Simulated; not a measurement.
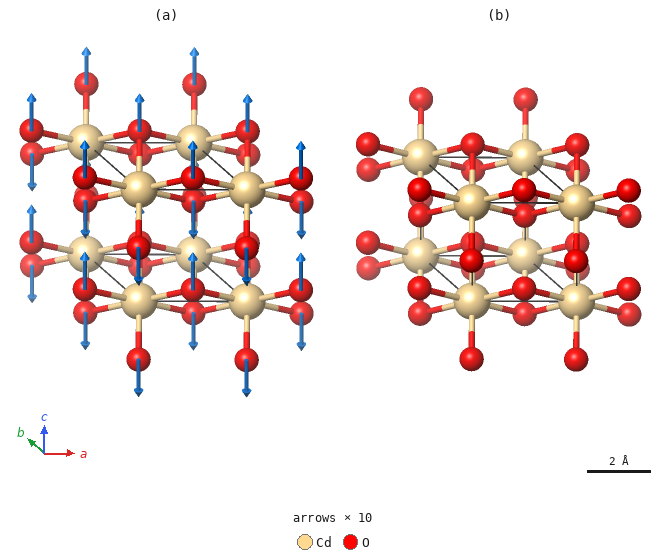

The structure of crystalline CdO₂ (set up in P-3m1) before (left) and after (right) a relaxation, at one scale. The blue arrows give the displacements (the part carried along by the change of the cell is left out), magnified 10 times.

Style: ball-and-stick. Shown: the cell of the calculation, from a free direction.

The run lets cell and atoms move.

All numbers below come from Kohn-Sham DFT of a periodic cell, HSE06, built-in PAW.

The input:
```yaml
crystal:
  lattice:
    - [3.4762295762, 0.0, 0.0]
    - [-1.7381147881, 3.0105031223, 0.0]
    - [0.0, 0.0, 4.148076]
  atoms:
    - { symbol: Cd, position: [0.0, 0.0, 0.0] }
    - { symbol: O, position: [0.3333333333, 0.6666666667, 0.244219] }
    - { symbol: O, position: [0.6666666667, 0.3333333333, 0.755781] }
hamiltonian:
  xc: hse06
  pseudopotentials: { kind: paw }
kpoints:
  mp_grid: { grid: [6, 6, 4] }
scf:
  occupations: { method: fermi_dirac, width: 0.05 }
output:
  forces: true
  stress: true
  eigenvalues: true
relax:
  f_tol: 0.01
  max_steps: 40
  cell: { stress_tol: 0.05 }
```

Question: Describe what moved and what it gained.

Answer: After 6 accepted moves (8 points after the start) the energy has fallen by 89.1 meV per atom. The largest force component goes from 0.0073 to 0.00053 eV/Å. The pressure goes from −8.10 to −0.01 GPa. At 2 points the geometry stayed and the basis and grid were re-selected for the new cell (energy shift of 3.8 meV per atom at most each time). The largest moves relative to the cell, 0.14 Å, are those of O atoms. Cd stays in place. Cell: a = b 3.476 → 3.365 Å (−3.2 %), c 4.148 → 3.656 Å (−11.9 %). Volume −17.4 %. Near-neighbour distances that change, for instance: Cd–O 2.248 → 2.201 Å. The space group stays P-3m1 (No. 164). Cost: 120 s on 1 × NVIDIA H100 80GB HBM3 with 2 threads of AMD EPYC 7R13 Processor (Zen 3) (shared host), peak memory 2.1 GiB.

Limits of the set-up: the k-point mesh may be coarse for a cell with partly filled bands; without a dispersion correction the spacing of layers or molecules that only dispersion holds together is unreliable.
